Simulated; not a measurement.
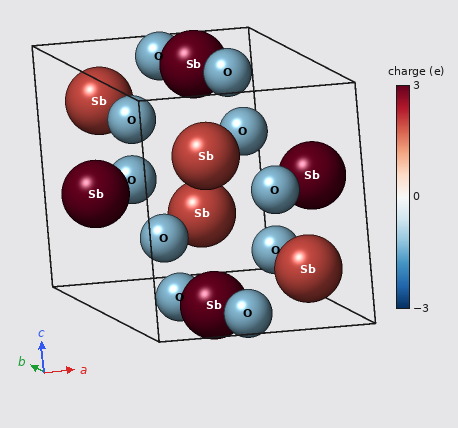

The figure gives a spheres-only picture of the atoms, viewed slightly off an axis. The wireframe shows the simulation cell. The atoms of this SbO2 cell are coloured by their Bader charge.

All computed values are from the program, DFT, PAW plane waves, PBE. Settings: plane waves up to 420 eV, k-grid 4×4×4, Fermi-Dirac smearing of 0.1 eV, no spin polarisation.

Question: Which element is the most positive, and which the most negative?

Answer: Most positive: Sb; most negative: O. Charges: about Sb +2.0 to +3.0 e; O -1.2 e.

The picture shows a structure as deposited in the Crystallography Open Database, scaled to 101.9 % of the listed volume; the geometry isn't optimised. A calculation with the program used it as input.

At this level of theory the cell isn't at rest (compressed, at 6 GPa), so its distances can differ from those at equilibrium, the more so the softer the solid.

Time and hardware: a run of the calculation behind this (12 atoms in its input) took 70 s of wall time on one thread of AMD EPYC 9R45 (Zen 5), with a peak memory of 0.73 GiB. The host was shared, so the time is rough. The program was a development build.
